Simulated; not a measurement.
```cif
data_structure
_symmetry_space_group_name_H-M 'P 1'
_symmetry_Int_Tables_number 1
_cell_length_a 9.7231
_cell_length_b 9.7231
_cell_length_c 9.7231
_cell_angle_alpha 90.000
_cell_angle_beta 90.000
_cell_angle_gamma 90.000
_cell_volume 919.22
loop_
_atom_site_label
_atom_site_type_symbol
_atom_site_fract_x
_atom_site_fract_y
_atom_site_fract_z
_atom_site_occupancy
K1 K 0.25000 0.25000 0.25000 1
K2 K 0.75000 0.75000 0.25000 1
K3 K 0.75000 0.25000 0.75000 1
K4 K 0.25000 0.75000 0.75000 1
K5 K 0.75000 0.25000 0.25000 1
K6 K 0.25000 0.75000 0.25000 1
K7 K 0.25000 0.25000 0.75000 1
K8 K 0.75000 0.75000 0.75000 1
Pt1 Pt 0.00000 0.00000 0.00000 1
Pt2 Pt 0.50000 0.50000 0.00000 1
Pt3 Pt 0.50000 0.00000 0.50000 1
Pt4 Pt 0.00000 0.50000 0.50000 1
Cl1 Cl 0.23835 0.00000 0.00000 1
Cl2 Cl 0.73835 0.50000 0.00000 1
Cl3 Cl 0.73835 0.00000 0.50000 1
Cl4 Cl 0.23835 0.50000 0.50000 1
Cl5 Cl 0.00000 0.23835 0.00000 1
Cl6 Cl 0.50000 0.73835 0.00000 1
Cl7 Cl 0.50000 0.23835 0.50000 1
Cl8 Cl 0.00000 0.73835 0.50000 1
Cl9 Cl 0.76165 0.00000 0.00000 1
Cl10 Cl 0.26165 0.50000 0.00000 1
Cl11 Cl 0.26165 0.00000 0.50000 1
Cl12 Cl 0.76165 0.50000 0.50000 1
Cl13 Cl 0.50000 0.26165 0.00000 1
Cl14 Cl 0.00000 0.76165 0.00000 1
Cl15 Cl 0.00000 0.26165 0.50000 1
Cl16 Cl 0.50000 0.76165 0.50000 1
Cl17 Cl 0.00000 0.00000 0.23835 1
Cl18 Cl 0.50000 0.50000 0.23835 1
Cl19 Cl 0.50000 0.00000 0.73835 1
Cl20 Cl 0.00000 0.50000 0.73835 1
Cl21 Cl 0.50000 0.00000 0.26165 1
Cl22 Cl 0.00000 0.50000 0.26165 1
Cl23 Cl 0.00000 0.00000 0.76165 1
Cl24 Cl 0.50000 0.50000 0.76165 1
```

Space group Fm-3m.

Computed with DFT PBEsol, scalar-relativistic, plane waves, PAW.

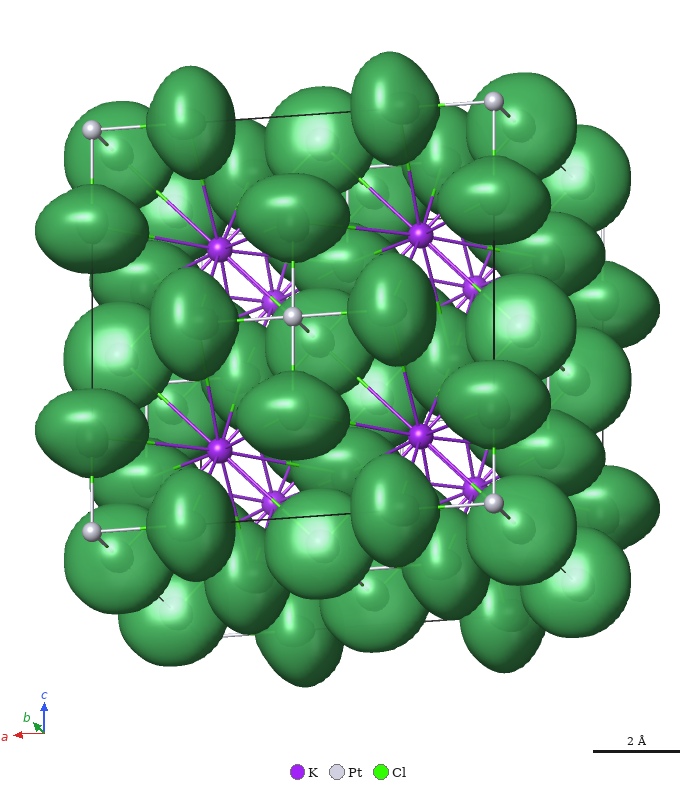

K2PtCl6. Isosurface of the ELF at 0.7 (green), seen at an oblique angle. Core shells and regions of very low density are left out. Sticks mark near contacts.

Core electrons are frozen (PAW), and the valence fields are smoothed inside the atomic spheres.

Q: What do the ELF domains correspond to?

A: The surface consists of 24 regions wrapped around Cl (the valence shell of each), counted in one cell of 36 atoms. Any copies at cell faces, edges or corners count once. Along the contacts the grid gives the following. Pt–Cl (2.32 Å): the ELF peaks at about 0.80 in the valence shell of Cl, 0.8 Å from its nucleus, and is about 0.40 at the midpoint. K–Cl (3.44 Å): the ELF is about 0.05 at the midpoint (an ionic contact with no shared pair).

Q: Does the calculation give a band gap?

A: It is gapped, with a Kohn–Sham gap of 1.7 eV at the computed k-points (the band edges may lie off the mesh, which would make the gap smaller).

The PBEsol cell relaxation behind this (9 atoms in its input) took 25 s of wall time on 2 threads of Arm Neoverse V2, with a peak memory of 0.57 GiB. Launch command: `dft run input.yaml --threads 2 --pin off --max-ram 5120MiB --backend cpu --events-out ev --progress --plain --runs-dir out`. The host was shared with other jobs. The program was a development build.
